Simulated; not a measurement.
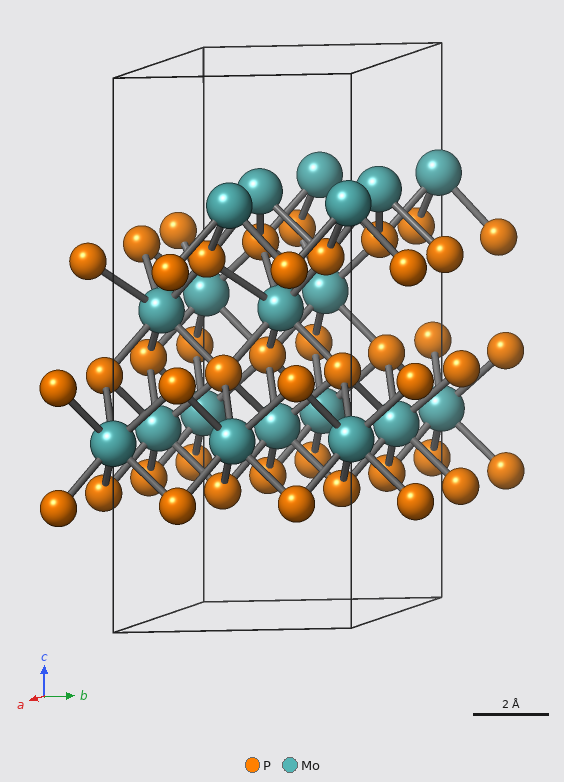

Figure 1. The input geometry (ball-and-stick view of the 1 × 2 repeat of the cell, with the vacuum cut short, seen slightly off an axis; bonded neighbours outside the cell are drawn too). An atom can appear more than once, as a periodic image.

MoP: geometry relaxation (part 1 of 3)

System: MoP (slab, 12 atoms in the cell).
Method: DFT PBEsol, scalar-relativistic, plane waves, PAW, no spin polarisation.

The structure derives from an entry of the Crystallography Open Database. The input holds or restrains some coordinates. It belongs to a series of runs on one base structure; here: upper atoms moved at random (sigma 0.25 Å), then relaxed.

### The input
```yaml
crystal:
  lattice:
    - [6.4124693599, 0.0, 0.0]
    - [-1.60311734, 2.7766806833, 0.0]
    - [0.0, 0.0, 22.9353377418]
  atoms:
    - { symbol: P, position: [0.1666666667, 0.6666666667, 0.3270063029] }
    - { symbol: P, position: [0.6666666667, 0.6666666667, 0.3270063029] }
    - { symbol: Mo, position: [0.0, 0.0, 0.3962037817] }
    - { symbol: Mo, position: [0.5, 0.0, 0.3962037817] }
    - { symbol: P, position: [0.17517902, 0.670284433, 0.4685555519] }
    - { symbol: P, position: [0.6724523222, 0.6783184196, 0.4652032248] }
    - { symbol: Mo, position: [0.009342282, 0.0305547433, 0.5371316666] }
    - { symbol: Mo, position: [0.5011846172, 0.0273641162, 0.5347946853] }
    - { symbol: P, position: [0.1368906767, 0.5834300481, 0.6008067327] }
    - { symbol: P, position: [0.7087450897, 0.5661896744, 0.6011151864] }
    - { symbol: Mo, position: [0.0016101131, -0.0232615292, 0.6733051422] }
    - { symbol: Mo, position: [0.4864417874, -0.1596275065, 0.6718346954] }
basis:
  ecutwfc: 420
kpoints:
  mp_grid: { grid: [6, 12, 1] }
hamiltonian:
  xc: pbesol
scf:
  occupations: { method: gaussian, width: 0.1 }
output:
  forces: true
  eigenvalues: true
  write_density: true
  write_potential: true
  elf: true
  volumetric_format: npy
relax:
  adjacent_minimum: "off"
  f_tol: 0.02
  max_steps: 90
  constraints: [{ sites: [0, 1, 2, 3] }]
efield:
  axis: 3
  dipole_correction: true
  ramp_width: 0.04
```

Run on 4 threads of Arm Neoverse V2, 24 GiB of memory available, shared host.

Launched with:
```bash
dft run input.yaml --threads 4 --pin off --max-ram 10240MiB --backend cpu --events-out ev --progress --plain --runs-dir out
```

### The program's output
```
Engine: dft, aarch64-unknown-linux-gnu
Pseudopotentials: kind: paw
Pseudopotential: P, paw, valence charge 5, recommended cutoff 420 eV (normal), P.paw
Pseudopotential: Mo, paw, valence charge 14, recommended cutoff 420 eV (normal), Mo.paw
Functional definition: PBEsol
  exchange = pbesol_x
  correlation = pbesol_c
Crystal: 12 atoms, lattice volume = 408.372 Å³
Basis set: ecut = 420 eV, 8077 PW (Γ), exchange–correlation on 90×48×320 points (8 copies of the dense FFT grid, shifted against one another)
Bands: 69, of which v1, the nominal top of the filled ones, is band 57 counted from 1 (56 counted from 0)
Symmetry: 1 space group operations
Space group: P1 (ITA 1), of the structure as read, at distance tolerance 7.4e-5 Å
k-points: 38 of 72 (time reversal used)
Non-local potential: P, projectors of the file, l = 0: 2, l = 1: 2, l = 2: 2
Non-local potential: Mo, projectors of the file, l = 0: 3, l = 1: 2, l = 2: 2, l = 3: 1
PAW form: soft (Blöchl's): semilocal exchange-correlation on the pseudo side does not see the compensation charge
PAW frozen core: P, regenerated for the run's functional, and the local potential with it (the file was generated under x = pbe(κ = 0.804, μ = 0.2195149727645171), c = pbe(β = 0.06672455060314922))
PAW frozen core: Mo, regenerated for the run's functional, and the local potential with it (the file was generated under x = pbe(κ = 0.804, μ = 0.2195149727645171), c = pbe(β = 0.06672455060314922))
PAW one-centre angular grid: P, 110 points (default); XC on 64 Gauss nodes
PAW one-centre angular grid: Mo, 590 points (default); XC on 64 Gauss nodes
Initial density: superposition of atomic densities (neutral atoms: chi_scale 0, normalization atom), corrected by the library's trained network
Initial wavefunctions: pseudopotential atomic-orbital guess
Functional: x = pbesol(κ = 0.804, μ = 0.12345679012345678), c = pbesol(β = 0.046)
SCF iter   1: F=—  HF=-33824.512796 eV  |F-HF|=—  |Δ(HF+E_count)|=         —  Δρ=8.43e-3  dr2=3.67e0  ethr=1.77e-3  p=0.030 e·Å  D=1.32e-2 V/Å  ΔV_dip=-0.30 eV  dr2_dipole=2.46e0  V_vac-E_F(+/−)=4.95/5.26 eV  ⟨swp⟩=8.6  Hψ=13786  notcnv=0
efield: sawtooth ramp at fractional position 0.9802 (placed from the atoms, in the widest stretch of the axis that holds none; the zero of the levels goes with the place), width 0.0400; the density the first Hamiltonian is built on has a dipole p = 0.030 e·Å; the dipole correction subtracts the counter field D = 1.32e-2 V/Å, which shifts the + side's vacuum level by -0.30 eV against the − side's; the planar-averaged density in the ramp window peaks in size at 8.9e-5 e/Å³
preconditioner: auto → LDOS  [metal: Δε(μ)=0.007 eV  Ē_g=5.971 eV  σ=0.100 eV  W_gap=0.04  n_scr=56 (ndim 8)  ℏωp=14.9 eV  f_vac=0.493  D(μ)=13.00/eV (n_scr^D=98)  β→1.0]
SCF iter   2: F=—  HF=-33824.453671 eV  |F-HF|=—  |Δ(HF+E_count)|=   5.91e-2  Δρ=3.11e-3  dr2=9.40e-2  ethr=1.77e-3  p=0.106 e·Å  D=4.72e-2 V/Å  ΔV_dip=-1.08 eV  dr2_dipole=1.19e-3  V_vac-E_F(+/−)=4.53/5.61 eV  ⟨swp⟩=2.0  Hψ=3186  notcnv=0  defer=30
SCF iter   3: F=—  HF=-33824.450421 eV  |F-HF|=—  |Δ(HF+E_count)|=   3.25e-3  Δρ=1.51e-3  dr2=2.30e-2  ethr=8.25e-5  p=0.108 e·Å  D=4.78e-2 V/Å  ΔV_dip=-1.10 eV  dr2_dipole=7.04e-3  V_vac-E_F(+/−)=4.56/5.66 eV  ⟨swp⟩=2.2  Hψ=4118  notcnv=0  defer=190
SCF iter   4: F=—  HF=-33824.447000 eV  |F-HF|=—  |Δ(HF+E_count)|=   3.42e-3  Δρ=4.41e-4  dr2=2.84e-3  ethr=2.01e-5  p=0.111 e·Å  D=4.93e-2 V/Å  ΔV_dip=-1.13 eV  dr2_dipole=1.03e-5  V_vac-E_F(+/−)=4.53/5.66 eV  ⟨swp⟩=2.7  Hψ=4729  notcnv=0  defer=190
SCF iter   5: F=—  HF=-33824.446710 eV  |F-HF|=—  |Δ(HF+E_count)|=   2.90e-4  Δρ=1.35e-4  dr2=2.90e-4  ethr=2.49e-6  p=0.112 e·Å  D=4.97e-2 V/Å  ΔV_dip=-1.14 eV  dr2_dipole=1.07e-5  V_vac-E_F(+/−)=4.53/5.66 eV  ⟨swp⟩=2.3  Hψ=3958  notcnv=0  defer=25
SCF iter   6: F=—  HF=-33824.446719 eV  |F-HF|=—  |Δ(HF+E_count)|=   8.89e-6  Δρ=4.98e-5  dr2=3.10e-5  ethr=2.55e-7  p=0.112 e·Å  D=4.98e-2 V/Å  ΔV_dip=-1.14 eV  dr2_dipole=3.94e-7  V_vac-E_F(+/−)=4.52/5.67 eV  ⟨swp⟩=2.3  Hψ=3879  notcnv=0  defer=25
SCF iter   7: F=-33824.446712 eV  HF=-33824.446719 eV  |F-HF|=6.68e-6  |Δ(HF+E_count)|=   3.46e-7  Δρ=2.17e-5  dr2=6.45e-6  ethr=8.77e-9  p=0.113 e·Å  D=4.99e-2 V/Å  ΔV_dip=-1.14 eV  dr2_dipole=1.29e-6  V_vac-E_F(+/−)=4.52/5.67 eV  ⟨swp⟩=22.5  Hψ=28991  notcnv=0
SCF 1 converged in 7 iterations: F = -33824.446712 eV  dr2 = 6.45e-6
  Residual-converged pass: ⟨swp⟩=1.0  Hψ=2774  notcnv=0  max |occ|·‖R‖ = 7.1e-9 eV (tolerance 1.0e-8 eV)  dr2=6.45e-6  dr2_onsite=5.64e-8  max |Δocc| = 2.5e-10
  greatest PAW one-centre occupation: 0.999 electrons in one spin orbital (limit 2), on the Mo atom at site 6 (counted from 0), in its partial waves of l = 0
relax step   1: F+E_penalty+E_count = -33824.44671247 eV  Δ(F+E_penalty+E_count) = +0.000e0 eV  max|allowed force component| = 5.249e0 eV/Å  Δτ_max = 0.0000 Å  (7 SCF iters, dr2 threshold 1.00e-5 eV, accepted)
Initial density: handed on by an earlier stage of this run
Initial wavefunctions: those handed on with the density
iter 1 solved again at ethr=1.31e-3 eV; its pass at ethr=3.10e-3 eV (dr2=1.49e0 eV) is discarded
SCF iter   1: F=—  HF=-33827.011978 eV  |F-HF|=—  |Δ(HF+E_count)|=         —  Δρ=1.24e-2  dr2=1.48e0  ethr=1.31e-3  p=0.113 e·Å  D=4.99e-2 V/Å  ΔV_dip=-1.14 eV  dr2_dipole=4.83e-2  V_vac-E_F(+/−)=4.53/5.67 eV  ⟨swp⟩=1.2  Hψ=11217  notcnv=0  defer=156
efield: sawtooth ramp at fractional position 0.9802 (handed on by an earlier solve), width 0.0400; the density the first Hamiltonian is built on has a dipole p = 0.113 e·Å; the dipole correction subtracts the counter field D = 4.99e-2 V/Å, which shifts the + side's vacuum level by -1.14 eV against the − side's; the planar-averaged density in the ramp window peaks in size at 3.4e-6 e/Å³
preconditioner: auto → LDOS  [metal: Δε(μ)=0.015 eV  Ē_g=6.037 eV  σ=0.100 eV  W_gap=0.09  n_scr=56 (ndim 8)  ℏωp=14.9 eV  f_vac=0.498  D(μ)=9.63/eV (n_scr^D=50)  β→1.0]
SCF iter   2: F=—  HF=-33826.916152 eV  |F-HF|=—  |Δ(HF+E_count)|=   9.58e-2  Δρ=6.48e-3  dr2=3.70e-1  ethr=1.30e-3  p=0.139 e·Å  D=6.14e-2 V/Å  ΔV_dip=-1.41 eV  dr2_dipole=7.30e-4  V_vac-E_F(+/−)=4.26/5.67 eV  ⟨swp⟩=3.2  Hψ=4185  notcnv=0  defer=156
SCF iter   3: F=—  HF=-33826.842602 eV  |F-HF|=—  |Δ(HF+E_count)|=   7.35e-2  Δρ=1.93e-3  dr2=4.64e-2  ethr=3.24e-4  p=0.130 e·Å  D=5.74e-2 V/Å  ΔV_dip=-1.32 eV  dr2_dipole=1.93e-3  V_vac-E_F(+/−)=4.36/5.68 eV  ⟨swp⟩=2.9  Hψ=4899  notcnv=0  defer=168
SCF iter   4: F=—  HF=-33826.834965 eV  |F-HF|=—  |Δ(HF+E_count)|=   7.64e-3  Δρ=5.54e-4  dr2=4.97e-3  ethr=4.07e-5  p=0.133 e·Å  D=5.89e-2 V/Å  ΔV_dip=-1.35 eV  dr2_dipole=7.31e-4  V_vac-E_F(+/−)=4.33/5.68 eV  ⟨swp⟩=2.9  Hψ=4726  notcnv=0  defer=171
SCF iter   5: F=—  HF=-33826.834748 eV  |F-HF|=—  |Δ(HF+E_count)|=   2.17e-4  Δρ=1.61e-4  dr2=4.60e-4  ethr=4.36e-6  p=0.134 e·Å  D=5.95e-2 V/Å  ΔV_dip=-1.36 eV  dr2_dipole=1.65e-4  V_vac-E_F(+/−)=4.31/5.68 eV  ⟨swp⟩=2.3  Hψ=3695  notcnv=0  defer=171
SCF iter   6: F=-33826.834742 eV  HF=-33826.834781 eV  |F-HF|=3.93e-5  |Δ(HF+E_count)|=   3.35e-5  Δρ=6.16e-5  dr2=4.56e-5  ethr=8.77e-8  p=0.135 e·Å  D=5.97e-2 V/Å  ΔV_dip=-1.37 eV  dr2_dipole=8.59e-6  V_vac-E_F(+/−)=4.31/5.68 eV  ⟨swp⟩=23.1  Hψ=31952  notcnv=0
SCF 2 converged in 6 iterations: F = -33826.834742 eV  dr2 = 4.56e-5
  greatest PAW one-centre occupation: 0.999 electrons in one spin orbital (limit 2), on the Mo atom at site 3 (counted from 0), in its partial waves of l = 0
relax step   2: F+E_penalty+E_count = -33826.83474180 eV  Δ(F+E_penalty+E_count) = -2.388e0 eV  max|allowed force component| = 1.502e0 eV/Å  Δτ_max = 0.1971 Å  (6 SCF iters, dr2 threshold 1.00e-4 eV, accepted)
iter 1 solved again at ethr=2.40e-4 eV; its pass at ethr=3.10e-3 eV (dr2=2.74e-1 eV) is discarded
SCF iter   1: F=—  HF=-33827.310906 eV  |F-HF|=—  |Δ(HF+E_count)|=         —  Δρ=8.19e-3  dr2=3.00e-1  ethr=2.40e-4  p=0.135 e·Å  D=5.97e-2 V/Å  ΔV_dip=-1.37 eV  dr2_dipole=9.62e-3  V_vac-E_F(+/−)=4.30/5.66 eV  ⟨swp⟩=2.0  Hψ=10738  notcnv=0  defer=155
efield: sawtooth ramp at fractional position 0.9802 (handed on by an earlier solve), width 0.0400; the density the first Hamiltonian is built on has a dipole p = 0.135 e·Å; the dipole correction subtracts the counter field D = 5.97e-2 V/Å, which shifts the + side's vacuum level by -1.37 eV against the − side's; the planar-averaged density in the ramp window peaks in size at 2.7e-6 e/Å³
preconditioner: auto → LDOS  [metal: Δε(μ)=0.026 eV  Ē_g=6.031 eV  σ=0.100 eV  W_gap=0.15  n_scr=56 (ndim 8)  ℏωp=14.9 eV  f_vac=0.500  D(μ)=8.97/eV (n_scr^D=42)  β→1.0]
SCF iter   2: F=—  HF=-33827.281554 eV  |F-HF|=—  |Δ(HF+E_count)|=   2.94e-2  Δρ=4.01e-3  dr2=1.00e-1  ethr=2.40e-4  p=0.142 e·Å  D=6.30e-2 V/Å  ΔV_dip=-1.45 eV  dr2_dipole=8.52e-5  V_vac-E_F(+/−)=4.21/5.66 eV  ⟨swp⟩=2.8  Hψ=4761  notcnv=0  defer=155
SCF iter   3: F=—  HF=-33827.255580 eV  |F-HF|=—  |Δ(HF+E_count)|=   2.60e-2  Δρ=1.10e-3  dr2=1.14e-2  ethr=8.80e-5  p=0.140 e·Å  D=6.18e-2 V/Å  ΔV_dip=-1.42 eV  dr2_dipole=1.56e-4  V_vac-E_F(+/−)=4.24/5.66 eV  ⟨swp⟩=2.2  Hψ=4485  notcnv=0  defer=155
SCF iter   4: F=—  HF=-33827.253434 eV  |F-HF|=—  |Δ(HF+E_count)|=   2.15e-3  Δρ=3.05e-4  dr2=9.40e-4  ethr=1.00e-5  p=0.141 e·Å  D=6.23e-2 V/Å  ΔV_dip=-1.43 eV  dr2_dipole=1.38e-4  V_vac-E_F(+/−)=4.23/5.66 eV  ⟨swp⟩=3.1  Hψ=4900  notcnv=0  defer=155
SCF iter   5: F=—  HF=-33827.253394 eV  |F-HF|=—  |Δ(HF+E_count)|=   3.95e-5  Δρ=9.75e-5  dr2=1.27e-4  ethr=8.24e-7  p=0.141 e·Å  D=6.24e-2 V/Å  ΔV_dip=-1.43 eV  dr2_dipole=2.04e-5  V_vac-E_F(+/−)=4.23/5.66 eV  ⟨swp⟩=2.1  Hψ=4333  notcnv=0  defer=155
SCF iter   6: F=-33827.253426 eV  HF=-33827.253430 eV  |F-HF|=3.27e-6  |Δ(HF+E_count)|=   3.51e-5  Δρ=3.86e-5  dr2=1.27e-5  ethr=8.77e-8  p=0.141 e·Å  D=6.25e-2 V/Å  ΔV_dip=-1.43 eV  dr2_dipole=8.62e-9  V_vac-E_F(+/−)=4.22/5.66 eV  ⟨swp⟩=22.7  Hψ=30915  notcnv=0
SCF 3 converged in 6 iterations: F = -33827.253426 eV  dr2 = 1.27e-5
relax step   3: F+E_penalty+E_count = -33827.25342633 eV  Δ(F+E_penalty+E_count) = -4.187e-1 eV  max|allowed force component| = 4.718e-1 eV/Å  Δτ_max = 0.1946 Å  (6 SCF iters, dr2 threshold 1.00e-4 eV, accepted)
iter 1 solved again at ethr=2.74e-4 eV; its pass at ethr=3.10e-3 eV (dr2=3.12e-1 eV) is discarded
SCF iter   1: F=—  HF=-33827.422890 eV  |F-HF|=—  |Δ(HF+E_count)|=         —  Δρ=9.39e-3  dr2=3.10e-1  ethr=2.74e-4  p=0.141 e·Å  D=6.25e-2 V/Å  ΔV_dip=-1.43 eV  dr2_dipole=8.66e-4  V_vac-E_F(+/−)=4.21/5.65 eV  ⟨swp⟩=2.0  Hψ=10711  notcnv=0  defer=137
efield: sawtooth ramp at fractional position 0.9802 (handed on by an earlier solve), width 0.0400; the density the first Hamiltonian is built on has a dipole p = 0.141 e·Å; the dipole correction subtracts the counter field D = 6.25e-2 V/Å, which shifts the + side's vacuum level by -1.43 eV against the − side's; the planar-averaged density in the ramp window peaks in size at 2.0e-6 e/Å³
preconditioner: auto → LDOS  [metal: Δε(μ)=0.021 eV  Ē_g=6.007 eV  σ=0.100 eV  W_gap=0.11  n_scr=56 (ndim 8)  ℏωp=14.9 eV  f_vac=0.499  D(μ)=9.23/eV (n_scr^D=46)  β→1.0]
SCF iter   2: F=—  HF=-33827.379416 eV  |F-HF|=—  |Δ(HF+E_count)|=   4.35e-2  Δρ=4.62e-3  dr2=1.07e-1  ethr=2.72e-4  p=0.141 e·Å  D=6.25e-2 V/Å  ΔV_dip=-1.43 eV  dr2_dipole=1.78e-3  V_vac-E_F(+/−)=4.22/5.65 eV  ⟨swp⟩=3.0  Hψ=5134  notcnv=0  defer=137
SCF iter   3: F=—  HF=-33827.342994 eV  |F-HF|=—  |Δ(HF+E_count)|=   3.64e-2  Δρ=1.05e-3  dr2=6.32e-3  ethr=9.35e-5  p=0.141 e·Å  D=6.26e-2 V/Å  ΔV_dip=-1.44 eV  dr2_dipole=8.45e-6  V_vac-E_F(+/−)=4.22/5.65 eV  ⟨swp⟩=2.6  Hψ=4751  notcnv=0  defer=137
SCF iter   4: F=—  HF=-33827.341100 eV  |F-HF|=—  |Δ(HF+E_count)|=   1.89e-3  Δρ=2.10e-4  dr2=2.88e-4  ethr=5.55e-6  p=0.141 e·Å  D=6.27e-2 V/Å  ΔV_dip=-1.44 eV  dr2_dipole=1.47e-5  V_vac-E_F(+/−)=4.22/5.65 eV  ⟨swp⟩=3.0  Hψ=5282  notcnv=0  defer=156
SCF iter   5: F=—  HF=-33827.341162 eV  |F-HF|=—  |Δ(HF+E_count)|=   6.23e-5  Δρ=8.91e-5  dr2=6.05e-5  ethr=2.53e-7  p=0.142 e·Å  D=6.28e-2 V/Å  ΔV_dip=-1.44 eV  dr2_dipole=7.66e-8  V_vac-E_F(+/−)=4.21/5.65 eV  ⟨swp⟩=2.6  Hψ=4618  notcnv=0  defer=156
SCF iter   6: F=-33827.341179 eV  HF=-33827.341179 eV  |F-HF|=1.12e-7  |Δ(HF+E_count)|=   1.68e-5  Δρ=3.14e-5  dr2=6.49e-6  ethr=1.60e-8  p=0.142 e·Å  D=6.28e-2 V/Å  ΔV_dip=-1.44 eV  dr2_dipole=1.04e-6  V_vac-E_F(+/−)=4.21/5.65 eV  ⟨swp⟩=23.5  Hψ=32534  notcnv=0
SCF 4 converged in 6 iterations: F = -33827.341179 eV  dr2 = 6.49e-6
relax step   4: F+E_penalty+E_count = -33827.34117877 eV  Δ(F+E_penalty+E_count) = -8.775e-2 eV  max|allowed force component| = 1.909e-2 eV/Å  Δτ_max = 0.1905 Å  (6 SCF iters, dr2 threshold 1.82e-5 eV, accepted)
iter 1 solved again at ethr=5.70e-9 eV; its pass at ethr=3.10e-3 eV (dr2=6.50e-6 eV) is discarded
```

The PBEsol relaxation behind this (12 atoms in its input) took 3.7 min on 4 threads of Arm Neoverse V2. The machine was shared, and the program was a development build.
